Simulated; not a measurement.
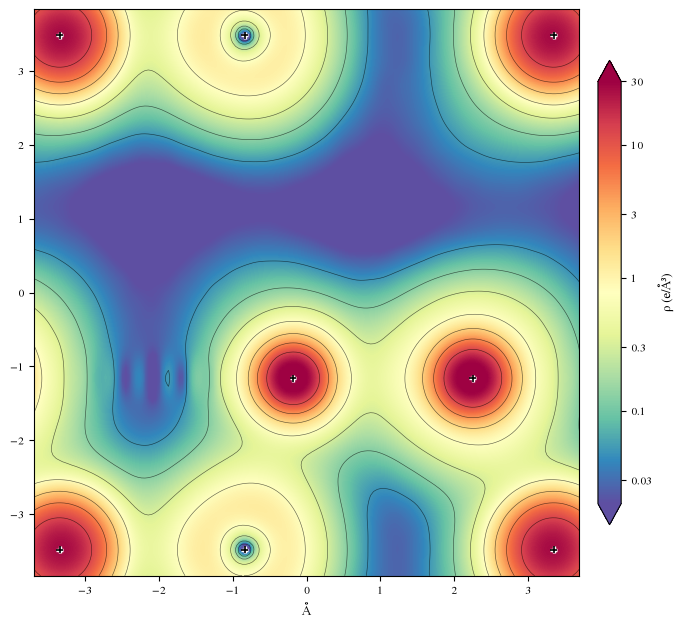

The valence electron density on a plane through atoms (crosses mark nuclei in the plane).

Method: Kohn-Sham DFT of a periodic cell, PBE, built-in PAW.

Candidates:
A. ZnCdSeS, a = 4.02 Å, b = 4.02 Å, c = 6.69 Å, α = 90.00°, β = 90.00°, γ = 120.00°. Space group P3m1; a structure from a database of computed crystals, not necessarily the ambient phase; computed pressure about 3 GPa in this cell.
B. Li, a = 3.14 Å, b = 3.14 Å, c = 23.06 Å, α = 90.00°, β = 90.00°, γ = 120.00°. Space group R-3m.
C. TePt, a = 4.02 Å, b = 4.02 Å, c = 20.25 Å, α = 90.00°, β = 90.00°, γ = 120.00°. Space group R-3m.

Q: Which system is this?

A: Candidate A: ZnCdSeS on the (110) plane of the conventional cell, which holds Cd, Se, Zn and S. Zn–S (2.41 Å): the density is about 0.45 e/Å³ at the midpoint. Zn–Se (2.43 Å): the density is about 0.47 e/Å³ at the midpoint, with its minimum of 0.42 e/Å³ about 1.1 Å from Zn.

Timing: 3 timed runs behind this (PBE single point; inputs of 3 to 4 atoms) took 2.5 to 16 s of wall time each, on 1 to 2 threads of Arm Neoverse V1 or Intel Xeon at 2.3 GHz. The hosts were shared, and the program was a development build.
